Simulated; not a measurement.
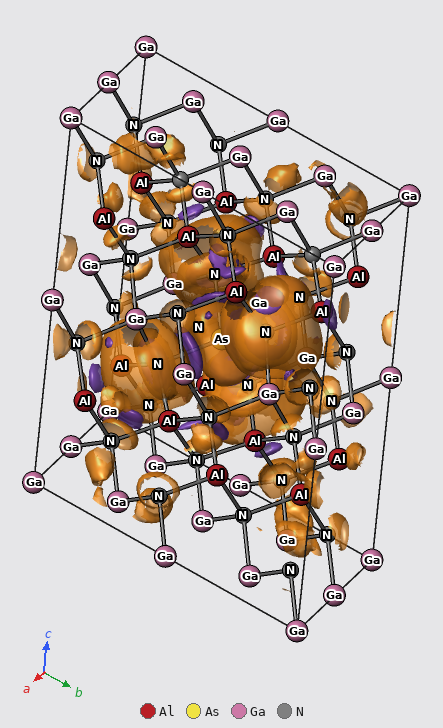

As on a gallium site in AlGaN2 (64-site supercell, charge +1 at the neutral defect's positions). Change of density from the neutral defect, for each electron removed, positive where density is lost: orange surfaces at +0.003 and purple ones at −0.003 1/Å³, in the supercell (defect at the centre) seen slightly off an axis (the regions close to the nuclei are left out). Cores are masked to 0.8 Å (Al), 0.8 Å (As), 0.8 Å (Ga) and 0.6 Å (N).

Host space group P-4m2; k mesh 2×2×2, Gaussian smearing of 0.05 eV; spin-polarised; the charge is compensated by a uniform background, with no correction for the cell's size. The host cell comes from a database of computed structures, not from a measurement. Periodic copies of the defect are only 8.9 Å apart, so its states may overlap. The defect started at one place with small seeded moments; other sites and spin states weren't tried.

These are results of DFT PBE, scalar-relativistic, plane waves, PAW, not measurements.

In a PAW calculation such maps are meaningful between the atoms, not at the nuclei.

Question: Where does the charge come from or go?

Answer: The map is the change of the whole density, so it holds the host's screening as well as the carrier: about 25 % of it stands above the even share that like atoms far from the site hold, and about 40 % lies on the five atoms within 2.2 Å of the site, out of 64. The largest shares are on four N atoms 2.1 Å from the site (35 % together) and the As atom at the site (10 %).
- Shares are sums over atomic cells sized by the Bader volumes.
- The moment goes from 0.0 to 1.0 μB.
- The moment changes by about one μB, so the electron removed is of one spin; this alone doesn't say whether it belongs to the defect or to a host band.

Run times: 3 min (charged defect), 6.7 s (perfect supercell) and 3 min (neutral defect), on 8 threads of Arm Neoverse V1, on a shared host.
